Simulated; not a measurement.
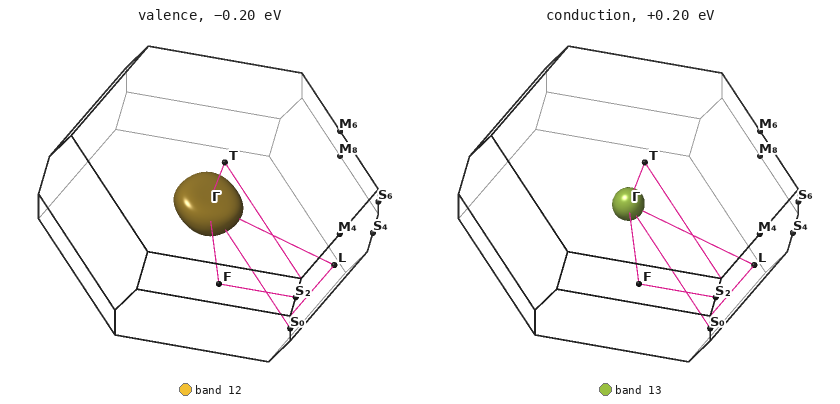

Al2O3 in space group R3m: constant-energy surfaces at both band edges (energies from each edge).

Computed with DFT PBE, scalar-relativistic, plane waves, PAW; levels and slopes on a k mesh at the converged density. No spin polarisation. k mesh for the levels: 18×18×18. Cell and positions as given, without relaxation (residual pressure 8 GPa). The cell comes from a database of computed structures, not from a measurement.

Masses come from a second pass at points close to the extrema; at the energies drawn a band may no longer be parabolic.

**What kind of gap has this crystal, and what size does the calculation give?**

The gap is direct, 4.30 eV at this level of theory, which underestimates gaps and can reorder valleys that lie close.

**Give the valleys and their effective masses.**

Valence band (extrema up to 0.20 eV from the edge): one maximum at Γ, principal masses 0.38, 1.63 and 1.63 mₑ. Band 12 forms the valence edge.
Conduction band (extrema up to 0.20 eV from the edge): one minimum at Γ, principal masses 0.35, 0.35 and 0.40 mₑ. Band 13 forms the conduction edge.

The mesh is coarse (steps of 0.14 Å⁻¹).

The run behind this (5 atoms in its input) took 20 s (wall time) on 2 threads of Intel Xeon 6975P-C (Granite Rapids), with a peak memory of 0.73 GiB. The command was `dft run input.yaml --threads 2 --pin off --max-ram 5120MiB --backend cpu --events-out ev --progress --plain --runs-dir out`. The host was shared, and the program was a development build.
